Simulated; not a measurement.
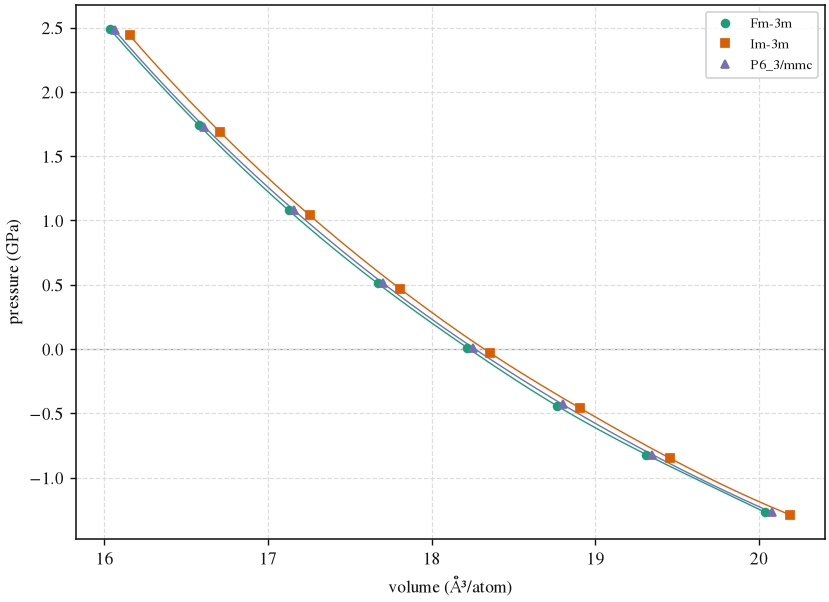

The plot gives the computed pressure against volume, with one curve for each structure, for Li.

Calculation: third-order Birch-Murnaghan fit to density functional energies at scaled volumes of the given relaxed cell, shape and atoms relaxed at each volume (as far as symmetry leaves them free); energies count from the fitted minimum; plane waves with PAW datasets, Γ-centred k mesh. Level: PBE with D3(BJ), no spin polarisation.

- wave cutoff: 420 eV
- occupations: Gaussian
- smearing width: 0.1 eV

Settings that differ: Fm-3m: k mesh 18×18×18; Im-3m: k mesh 18×18×18; P6_3/mmc: k mesh 18×18×6.

**Order the curves by fitted equilibrium volume, smallest first.**

Fm-3m 18.22, P6_3/mmc 18.26, Im-3m 18.33 Å³/atom.

**For Fm-3m: what does the pressure do across the range?**

It falls from 2.49 GPa at volume 16.033 Å³/atom to −1.27 GPa at 20.041 Å³/atom, and changes sign near 18.23 Å³/atom.

**For Im-3m: what does the pressure do across the range?**

It falls from 2.44 GPa at volume 16.155 Å³/atom to −1.29 GPa at 20.194 Å³/atom, and changes sign near 18.32 Å³/atom.

Wall times, where recorded: PBE+D3(BJ) single point (14 runs), 1.2 to 2.2 s each; PBE+D3(BJ) cell relaxation (3 runs), 3.5 to 11 s each; PBE+D3(BJ) fixed-volume relaxation (7 runs, 4 atoms), 9.4 to 12 s each. They ran on one thread of Arm Neoverse V1 or Arm Neoverse V2. Each time covers all that its run computed. The hosts were shared with other jobs. The program was a development build.
